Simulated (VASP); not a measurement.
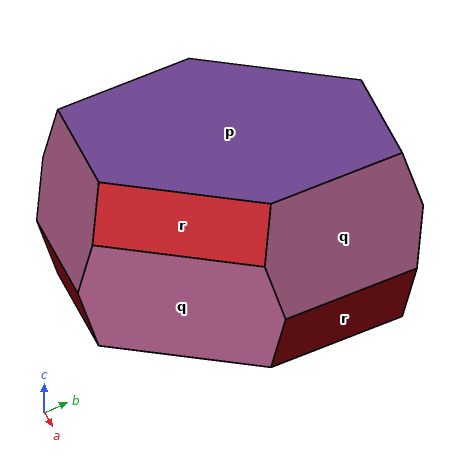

BFDH (Bravais–Friedel–Donnay–Harker) growth shape, computed from the cell and space group alone: each face lies at a distance from the centre proportional to 1/d(hkl), with d taken for the first order that the space group does not extinguish. It ignores bonding, solvent and kinetics. Faces of one form share a colour. Cell of YCuO2: space group R-3m (No. 166), a = 3.531 Å, b = 3.531 Å, c = 17.018 Å, α = 90.00°, β = 90.00°, γ = 120.00°. Source: a cell listed in the Materials Project, as set up for an electronic-structure calculation. Forms under 0.4 % of the area are left out.

**Give the Miller indices of each colour.**

purple (p): {003} (d = 5.67 Å, 44 % of the area); pink (q): {101} (d = 3.01 Å, 38 % of the area); red (r): {012} (d = 2.88 Å, 18 % of the area).

Run time: the PBE single point behind this (4 atoms in its input) took 5.4 min on one MPI rank of Intel Xeon Platinum 8488C (Sapphire Rapids). Command: `mpirun -np 1 vasp_std > vasp.out`. The host was shared, so the time is rough.
